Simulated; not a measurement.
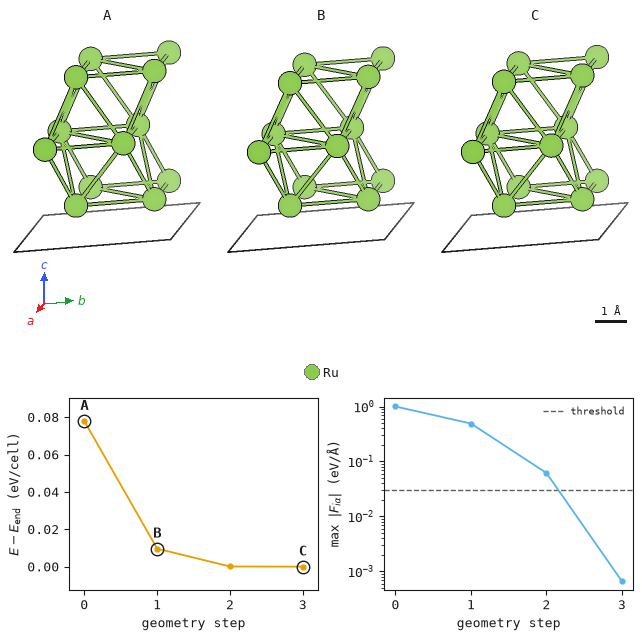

Frames of a constrained relaxation of a slab of composition Ru (cut from the P6_3/mmc phase), marked on the history of the run. A ball-and-stick model of the 2 × 2 repeat of the cell, outlined in the plane, without the vacuum, seen slightly off an axis.

Case: clean slab, lower half held. The slab is the (0 0 1) face of Ru. 1 atoms are held fixed.

All numbers below come from an electronic-structure code, DFT PBEsol, scalar-relativistic, plane waves, PAW.

Input
```yaml
crystal:
  lattice:
    - [2.6895239993, 0.0, 0.0]
    - [-1.3447619996, 2.3291961074, 0.0]
    - [0.0, 0.0, 21.2519209527]
  atoms:
    - { symbol: Ru, position: [0.3333333333, 0.6666666667, 0.3999638442] }
    - { symbol: Ru, position: [0.6666666667, 0.3333333333, 0.5] }
    - { symbol: Ru, position: [0.3333333333, 0.6666666667, 0.6000361558] }
basis:
  ecutwfc: 420
kpoints:
  mp_grid: { grid: [12, 12, 1] }
hamiltonian:
  xc: pbesol
scf:
  occupations: { method: gaussian, width: 0.1 }
output:
  forces: true
  eigenvalues: true
  write_density: true
  write_potential: true
  elf: true
  volumetric_format: npy
relax:
  adjacent_minimum: "off"
  f_tol: 0.03
  max_steps: 70
  constraints: [{ sites: [0] }]
efield:
  axis: 3
  dipole_correction: true
  ramp_width: 0.04
```

Launched with:
```bash
dft run input.yaml --threads 1 --pin off --max-ram 2560MiB --backend cpu --events-out ev --progress --plain --runs-dir out
```

Q: Describe the path.

A: The atom that moves furthest is Ru3 (0.15 Å along the normal (−c)). The cell stays as it was. Near-neighbour distances that change, for instance: Ru1–Ru2 2.633 → 2.573 Å. The energy falls by 77.9 meV per cell of the calculation in 3 geometry steps. Largest force component: 1 eV/Å at the start, 0.00066 eV/Å at the end. The run took 32 s on 1 thread of Arm Neoverse V1, on a shared host, peak memory 0.35 GiB. From step 0 to 1: Ru3 moves most (0.20 Å), energy −68.3 meV per cell of the calculation. From step 1 to 3: Ru3 moves most (0.05 Å), energy −9.6 meV per cell of the calculation.

```tsv
step	E − E(0), meV/atom	largest force component, eV/Å
0	0.00	1.0010
1	-22.77	0.4900
2	-25.95	0.0617
3	-25.98	0.0007
```
